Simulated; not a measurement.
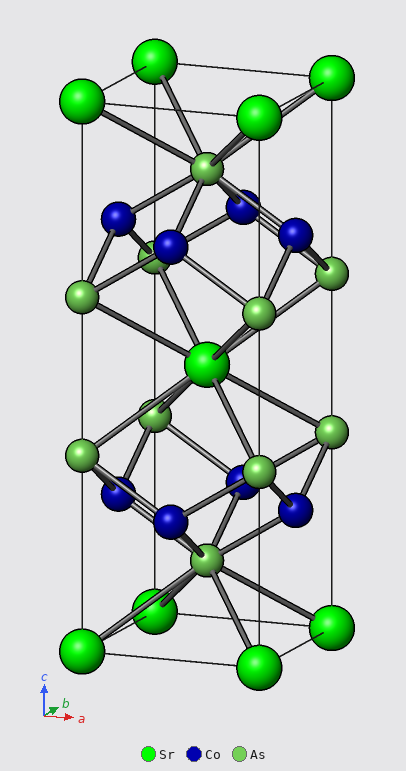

Ball-and-stick drawing of the structure, looking slightly off an axis. Atoms at the boundary of the conventional unit cell (the box) are drawn once for each face, edge or corner they touch. Cell: a = 3.90 Å, b = 3.90 Å, c = 11.49 Å, α = 90.00°, β = 90.00°, γ = 90.00°.

Provenance: a structure listed in the Materials Project. Earlier steps of the study, as a rule a relaxation of our own, may have changed the cell and positions, so they can lie some per cent off the listed ones. The program was used for an electronic-structure calculation on it.

Q: Notes on the structure:

A: Composition: SrCo$_{2}$As$_{2}$. Space group: I4/mmm (No. 139). Lattice: body-centred tetragonal. The structure is of the kind named ThCr₂Si₂ type. Cell content 2 Sr, 4 Co, 4 As; Z = 2. Counting contacts within bonding distance, the coordination numbers are Sr 8, Co 4 and As 8. Some metal-metal contacts may not be counted.

Theory: DFT PBEsol, scalar-relativistic, plane waves, PAW. Numerical settings: a plane-wave cutoff of 420 eV, k-points about 0.19 Å⁻¹ apart, Gaussian smearing of 0.1 eV, collinear spins.

Q: Which atoms carry magnetic moments in this run, and how do they order?

A: The state reached is ferromagnetic. Sizes: Co 0.4 μB; net moment 0.9 μB in the run's cell of 5 atoms.

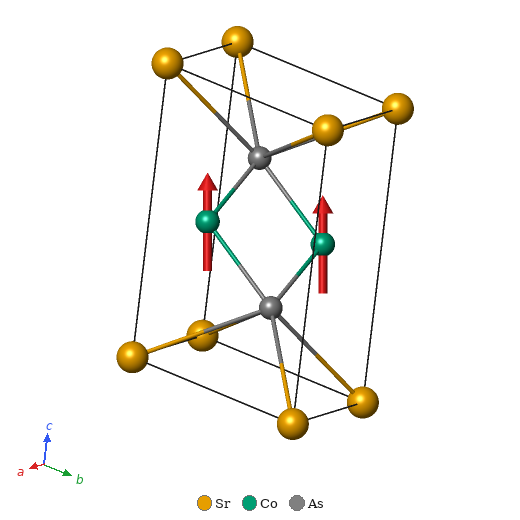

Site moments above 0.25 μB as arrows, small induced ones on non-metal atoms left out (red along the largest or up, blue against, purple across). The run's cell of 5 atoms is drawn in a reduced setting, so axes and origin can differ from the first picture.

Q: How large a gap does the method give, if there is one?

A: No gap: in this calculation bands cross the Fermi level.

Q: What charge does Bader's analysis assign to each element?

A: Sr +1.32 e; Co -0.01 e; As -0.65 e.

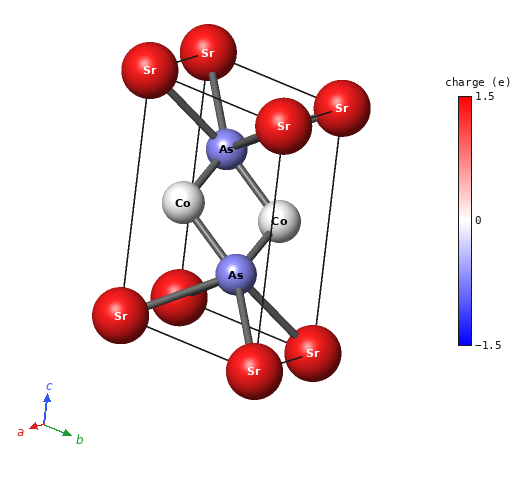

The atoms coloured by those charges. The run's cell of 5 atoms is drawn in a reduced setting, so axes and origin can differ from the first picture.

Q: Is this an equilibrium geometry for the method given?

A: Yes. All forces vanish to within 0.01 eV/Å. The pressure is 0.0 GPa, close to zero.

Time and hardware: a run of the calculation behind this (5 atoms in its input, 3 SCF iterations) took 71 s (wall time) on 2 threads of AMD EPYC 9R45 (Zen 5), with a peak memory of 1.9 GiB. Command: `dft run input.yaml --threads 2 --pin off --max-ram 5120MiB --backend cpu --events-out ev --progress --plain --runs-dir out`. The host was shared with other jobs. The program was a development build.
